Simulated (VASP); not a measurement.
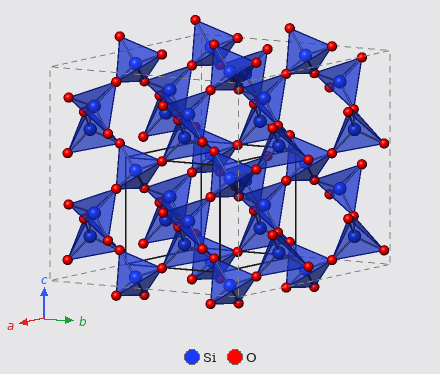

Polyhedra are drawn about Si (bonds: O–Si below 1.8 Å); other atoms are plain spheres.

System SiO₂ (space group P3_121, No. 152); source of the atomic positions: a cell listed in the Materials Project, as set up for an electronic-structure calculation.

Q: What figure surrounds each Si atom, and what does it share with the other drawn polyhedra?

A: Si: SiO4 tetrahedron, sharing corners with four neighbours.

Q: What is the connectivity of the polyhedra: isolated, groups, chains, layers or framework?

A: They form a three-dimensional framework of corner-sharing tetrahedra.

Q: Give the Qⁿ label of each tetrahedral site (n: corners shared with another such tetrahedron).

A: Qⁿ labels: Si Q⁴.

Q: How far apart are the centres of linked polyhedra?

A: Centre to centre across a shared corner: 3.06 Å.

Timing: the PBE single point behind this (9 atoms in its input) took 89 s (wall time) on one MPI rank of Intel Xeon Platinum 8488C (Sapphire Rapids). The command was `mpirun -np 1 vasp_std > vasp.out`. The host was shared with other jobs, which can slow a run.
